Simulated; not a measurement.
```
CELL_PARAMETERS angstrom
8.96323 0.00000 0.00000
0.00000 -5.54826 0.00000
0.00000 0.00000 -4.89664
ATOMIC_POSITIONS crystal
Si 0.17697 0.84958 0.72445
Si 0.67697 0.34958 0.72445
Si 0.32303 0.65042 0.22445
Si 0.82303 0.15042 0.22445
Si 0.32303 0.34958 0.72445
Si 0.82303 0.84958 0.72445
Si 0.17697 0.15042 0.22445
Si 0.67697 0.65042 0.22445
N 0.21929 0.87645 0.38021
N 0.71929 0.37645 0.38021
N 0.28071 0.62355 0.88021
N 0.78071 0.12355 0.88021
N 0.28071 0.37645 0.38021
N 0.78071 0.87645 0.38021
N 0.21929 0.12355 0.88021
N 0.71929 0.62355 0.88021
O 0.00000 0.79018 0.77468
O 0.50000 0.29018 0.77468
O 0.00000 0.20982 0.27468
O 0.50000 0.70982 0.27468
```

Space group Cmc2₁.

Theory: DFT PBE, scalar-relativistic, plane waves, PAW.

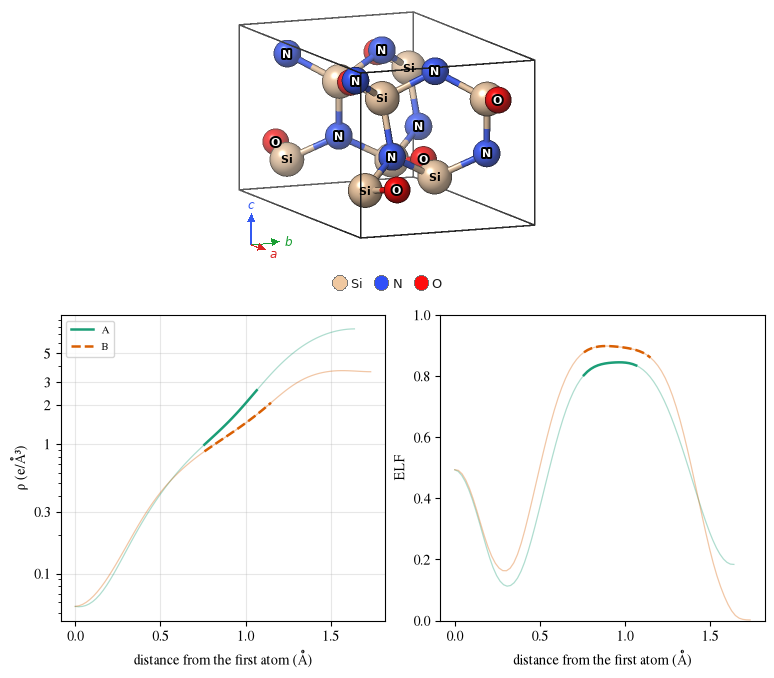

Si2N2O. Valence charge density (pseudo) and electron localisation function along straight lines between neighbouring atoms. Thin, pale parts lie inside the atomic spheres. The structure is drawn too.

Core electrons are frozen (PAW), and the valence fields are smoothed inside the atomic spheres.

### Which curve belongs to which contact (Si–N and Si–O)? The first atom named is at distance zero.

Curve A: Si–O (1.64 Å): ρ is about 1.2 e/Å³ halfway; the ELF peaks at about 0.85 between the atoms: a polar covalent bond. Curve B: Si–N (1.73 Å): the density is about 1.1 e/Å³ at the midpoint; the ELF peaks at about 0.90 between the atoms, as expected for a shared but strongly polarised pair.

Run time: a run of the PBE cell relaxation behind this (10 atoms in its input) took 54 s on 4 threads of AMD EPYC (Zen 3), with a peak memory of 0.56 GiB. The command was `dft run input.yaml --threads 4 --pin off --max-ram 12288MiB --backend cpu --events-out ev --progress --plain --runs-dir out`. The host was shared, so the time is rough. The program was a development build.
